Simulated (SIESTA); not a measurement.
# Energy of BaS along an even scaling of the cell

System: BaS (2 atoms in the cell).
Method: Kohn-Sham DFT of a periodic cell, LDA, PseudoDojo 0.4 standard, converted to PSML, no spin polarisation (SIESTA 5.4.2).

The 7 runs differ only in the geometry, by an even scaling of the cell at fixed fractional positions. The structure derives from an entry of the Crystallography Open Database.

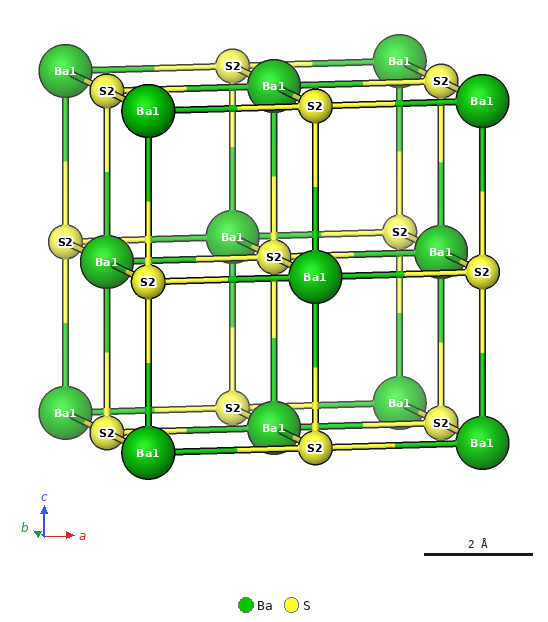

Figure 1. The structure of run 4 (ball-and-stick view of the cell 4 times as large as that of the calculation, set on its symmetry axes, seen slightly off an axis; atoms are numbered from 1 in the order of the input). An atom can appear more than once, as a periodic image.

## Input of run 4
```
SystemName                      BaS
SystemLabel                     BaS
NumberOfSpecies                 2
NumberOfAtoms                   2
%block ChemicalSpeciesLabel
  1  56 Ba
  2  16 S
%endblock ChemicalSpeciesLabel

LatticeConstant                 1.0 Ang
%block LatticeVectors
     0.0000000000     3.1937500000     3.1937500000
     3.1937500000     0.0000000000     3.1937500000
     3.1937500000     3.1937500000     0.0000000000
%endblock LatticeVectors
AtomicCoordinatesFormat         Fractional
%block AtomicCoordinatesAndAtomicSpecies
     0.0000000000     0.0000000000     0.0000000000  1  Ba
     0.5000000000     0.5000000000     0.5000000000  2  S
%endblock AtomicCoordinatesAndAtomicSpecies

%block kgrid.MonkhorstPack
    7   0   0  0.0
    0   7   0  0.0
    0   0   7  0.0
%endblock kgrid.MonkhorstPack
XC.Functional                   LDA
XC.Authors                      PW92
PAO.BasisSize                   DZP
PAO.EnergyShift                 0.003 Ry
Mesh.Cutoff                     500 Ry
OccupationFunction              FD
ElectronicTemperature           0.05 eV
MaxSCFIterations                120
SCF.MustConverge                false
SCF.Mixer.Method                Pulay
SCF.Mixer.Weight                0.25
SCF.Mixer.History               8
SCF.DM.Tolerance                5.0e-05
SCF.H.Tolerance                 1.0e-03 eV
WriteForces                     true
Charge.Mulliken                 end
BandLinesScale                  ReciprocalLatticeVectors
%block BandLines
    1    0.000000   0.000000   0.000000  \Gamma
   12    0.500000   0.000000   0.500000  X
    6    0.500000   0.250000   0.750000  W
    4    0.375000   0.375000   0.750000  K
   13    0.000000   0.000000   0.000000  \Gamma
   11    0.500000   0.500000   0.500000  L
    8    0.625000   0.250000   0.625000  U
    4    0.500000   0.250000   0.750000  W
    9    0.500000   0.500000   0.500000  L
    8    0.375000   0.375000   0.750000  K
    1    0.625000   0.250000   0.625000  U
    4    0.500000   0.000000   0.500000  X
%endblock BandLines
%block PAO.Basis
  Ba 5
  n=5 0 2
    4.404 0.000
  n=6 0 2
    9.500 0.000
  n=5 1 2
    5.254 0.000
  n=6 1 1
    9.500
  n=5 2 1
    7.000
%endblock PAO.Basis
```

Command:
```bash
siesta BaS.fdf > BaS.out 2>&1
```

Lattice vectors (Å) and fractional positions of run 4:
```
   0.000000    3.193750    3.193750
   3.193750    0.000000    3.193750
   3.193750    3.193750    0.000000
Ba  0.000000  0.000000  0.000000
S   0.500000  0.500000  0.500000
```

Run 6 has the same physical settings and fractional positions; its lattice vectors (Å) are:
```
   0.000000    3.235778    3.235778
   3.235778    0.000000    3.235778
   3.235778    3.235778    0.000000
```

## Results, with one run withheld

```csv
run,volume per atom (Å³),"free energy per atom, from the lowest run given (meV)",pressure (GPa),gap on the mesh (eV)
1,30.622,3.93,1.55,1.86
2,31.273,0.00,0.43,1.91
3,31.925,0.34,−0.55,1.95
4,32.576,4.39,−1.43,2.00
5,33.228,11.87,−2.21,2.04
6,33.879,?,?,?
7,34.531,35.61,−3.56,2.12
```

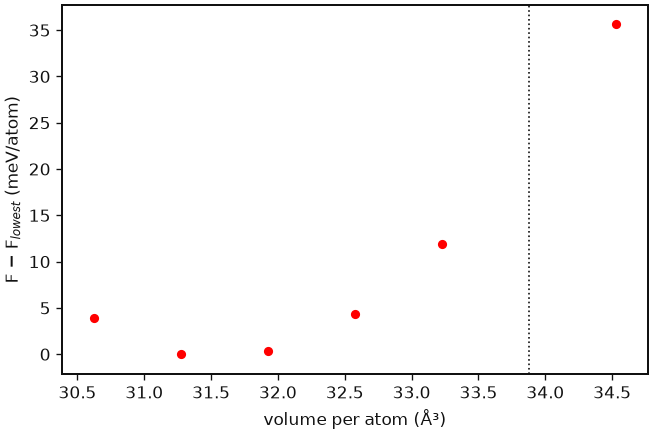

Figure 2. Free energy per atom of the runs given; the dotted line marks run 6.

Estimate the energy of run 6 from the others.

A cubic polynomial in V^(−2/3) (the Birch–Murnaghan form), fitted to the 6 runs given, misses them by at most 0.02 meV per atom. With x = V^(−2/3) − 0.09856 Å⁻², it reads F = 2.3584 − 3372.6 x + 1.0497e+06 x² + 1.601e+06 x³ (meV per atom). At run 6 it gives 22.37 meV per atom, and the run itself gives 22.40. The slope of the fit gives a pressure −dF/dV of −2.93 GPa there, and the run prints −2.93 GPa. The fit has its minimum at 31.547 Å³ per atom, where V d²F/dV² gives 47.9 GPa: the bulk modulus at this level, since symmetry fixes the shape and the positions. The gap on the mesh goes, without turning, from 1.86 eV in run 1 to 2.12 eV in run 7; run 6 has 2.08 eV. These are gaps of this functional on this mesh, which can miss the band edges; they aren't the measured gap.

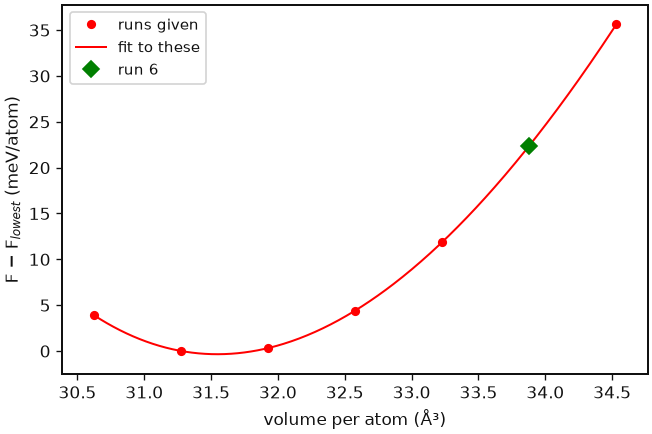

Figure 3. The fit and the withheld run.

## Some lines of the output (run 6)
```
[...]
outcell: Cell volume (Ang**3)        :     67.7589
stepf: Fermi-Dirac step function
siesta: Etot    =     -1070.651612
siesta: FreeEng =     -1070.651612
        iscf     Eharris(eV)        E_KS(eV)     FreeEng(eV)     dDmax    Ef(eV) dHmax(eV)
siesta: E_KS(eV) =            -1071.3070
siesta: E_KS - E_eggbox =     -1071.3070
siesta: Etot    =     -1071.307012
siesta: FreeEng =     -1071.307012
siesta:         Fermi =      -5.842914
siesta: Cell volume =         67.758859 Ang**3
    Orbital volume contribution        =           2.704700 eV
```

Notes: Points of doubt noted for this run: mulliken charges of long orbitals. With a small basis of atomic orbitals these values can differ much from converged plane-wave results.

Wall-clock times with 2 atoms in the input: LDA band structure, 12 s; LDA single point (6 runs), 12 to 16 s each. They ran on one thread of Intel Xeon 6975P-C (Granite Rapids). Launch command of the longest: `siesta < BaS.fdf > BaS.out 2>&1`. This isn't a like-for-like benchmark. The hosts were shared with other jobs.
